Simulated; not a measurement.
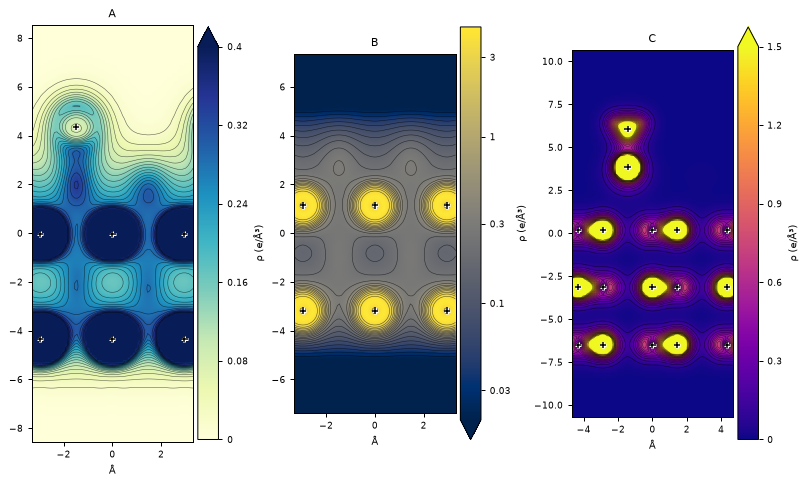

The valence charge density (pseudo) of 3 systems, each on a plane through atoms (crosses mark nuclei in the plane).

Method: DFT PBE+D3(BJ), scalar-relativistic, plane waves, PAW.

System 1: InB₁₂H₃CN₁₂ (slab), the (110) plane of the calculation cell, a cut from vacuum to vacuum. 

```
CELL_PARAMETERS angstrom
5.01288 0.00000 0.00000
-2.50644 4.34128 0.00000
0.00000 0.00000 28.17655
ATOMIC_POSITIONS crystal
B 0.16667 0.33333 0.30167
B 0.16667 0.83333 0.30167
B 0.66667 0.33333 0.30167
B 0.66667 0.83333 0.30167
N 0.33333 0.16667 0.30167
N 0.33333 0.66667 0.30167
N 0.83333 0.16667 0.30167
N 0.83333 0.66667 0.30167
B 0.33333 0.16667 0.42002
B 0.33333 0.66667 0.41999
B 0.83333 0.16667 0.42002
B 0.83333 0.66667 0.42002
N 0.16667 0.33334 0.42001
N 0.16667 0.83333 0.42001
N 0.66667 0.33333 0.42002
N 0.66666 0.83333 0.42001
B 0.16660 0.33321 0.53832
B 0.16660 0.83340 0.53832
B 0.66667 0.33333 0.53792
B 0.66679 0.83340 0.53832
N 0.33341 0.16671 0.53804
N 0.33333 0.66667 0.53869
N 0.83329 0.16671 0.53804
N 0.83329 0.66659 0.53804
In 0.00000 0.00000 0.66798
C 0.00000 0.00000 0.74776
H 0.79772 0.00518 0.76193
H 0.99482 0.79254 0.76193
H 0.20746 0.20228 0.76193
```

System 2: Ta₁₆Al (slab), the (010) plane of the calculation cell, a cut from vacuum to vacuum. Relaxed with some atoms held in place (force components of up to 0.5 eV/Å remain on those); computed without spin polarisation.

```yaml
crystal:
  lattice:
    - [5.91368, 0.00000, 0.00000]
    - [0.00000, 5.91368, 0.00000]
    - [0.00000, 0.00000, 25.27241]
  atoms:
    - { symbol: Ta, position: [0.25000, 0.25000, 0.33634] }
    - { symbol: Ta, position: [0.25000, 0.75000, 0.33634] }
    - { symbol: Ta, position: [0.75000, 0.25000, 0.33634] }
    - { symbol: Ta, position: [0.75000, 0.75000, 0.33634] }
    - { symbol: Ta, position: [0.50000, 0.50000, 0.41907] }
    - { symbol: Ta, position: [0.50000, 0.00000, 0.41907] }
    - { symbol: Ta, position: [0.00000, 0.50000, 0.41907] }
    - { symbol: Ta, position: [0.00000, 0.00000, 0.41907] }
    - { symbol: Ta, position: [0.75387, 0.75000, 0.50740] }
    - { symbol: Ta, position: [0.74936, 0.25000, 0.50680] }
    - { symbol: Ta, position: [0.24613, 0.75000, 0.50740] }
    - { symbol: Ta, position: [0.25064, 0.25000, 0.50680] }
    - { symbol: Ta, position: [0.00000, 0.00692, 0.58962] }
    - { symbol: Ta, position: [0.00000, 0.49308, 0.58962] }
    - { symbol: Ta, position: [0.50000, 0.99990, 0.58809] }
    - { symbol: Ta, position: [0.50000, 0.50010, 0.58809] }
    - { symbol: Al, position: [0.00000, 0.25000, 0.68087] }
```

System 3: Ta (slab), the (100) plane of the calculation cell, a cut from vacuum to vacuum. Relaxed with some atoms held in place (force components of up to 0.4 eV/Å remain on those).

Q: Match each panel to its system.

A: Panel A is system 2, Ta₁₆Al: the plane holds Ta and Al. Ta–Ta (2.96 Å): ρ at the midpoint is about 0.28 e/Å³. Panel B is system 3, Ta: the plane holds Ta. Ta–Ta (2.96 Å): ρ is about 0.28 e/Å³ halfway. Panel C is system 1, InB₁₂H₃CN₁₂: the plane holds B, N, In and C. B–N (1.45 Å): the density is about 1.8 e/Å³ at the midpoint.

Cost: 3 timed runs behind this (PBE+D3(BJ) relaxation; inputs of 16 to 29 atoms) needed 88 s to 4.4 min of wall time each, on 2 to 4 threads of various Arm Neoverse and Intel Xeon processors. Launch command of the longest: `dft run input.yaml --threads 4 --pin off --max-ram 10240MiB --backend cpu --events-out ev --progress --plain --runs-dir out`. The hosts were shared, so the times are rough. The program was a development build.
